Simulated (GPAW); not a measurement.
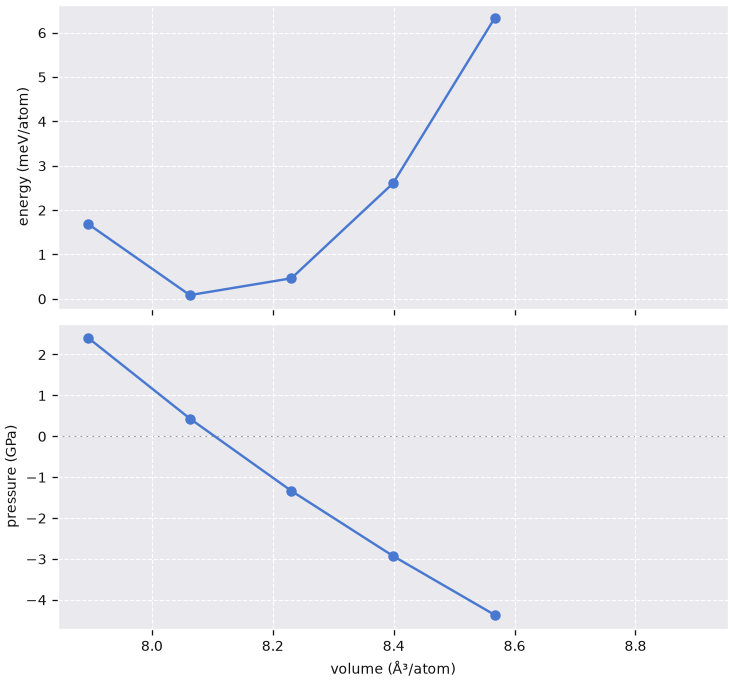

The plot gives the computed energy and pressure against volume for Li₂O, space group Fm-3m (No. 225).

Cell as given: a = 3.291 Å, b = 3.291 Å, c = 3.291 Å, α = 60.00°, β = 60.00°, γ = 60.00°; 3 atoms.

Computed with GPAW 26.7.0: PAW DFT in plane waves, on a grid or in atomic orbitals, no spin polarisation; energies at scaled volumes of the given cell, shape and fractions fixed, counted from the fit's minimum, third-order Birch-Murnaghan fit. Level: PBE with D3.

```
         setting                                 value
          k mesh                                 8×8×8
     occupations                           Fermi–Dirac
  smearing width                               0.05 eV
      potentials  GPAW PAW data sets (gpaw data 1.2.1)
     wave cutoff                                800 eV
program settings                              basis pw
```

The points at volume 8.7347 Å³/atom and 8.9027 Å³/atom are left out of the plot. What values does the calculation give there?

```json
{"volume (Å³/atom)": "8.7347", "energy (meV/atom)": "11.49", "pressure (GPa)": "-5.66"}
{"volume (Å³/atom)": "8.9027", "energy (meV/atom)": "17.93", "pressure (GPa)": "-6.83"}
```

Time and hardware: the PBE+D3 equation of state behind this (3 atoms in its input) took 82 s (wall time) on one thread of Arm Neoverse V1. The host was shared, so the time is rough.
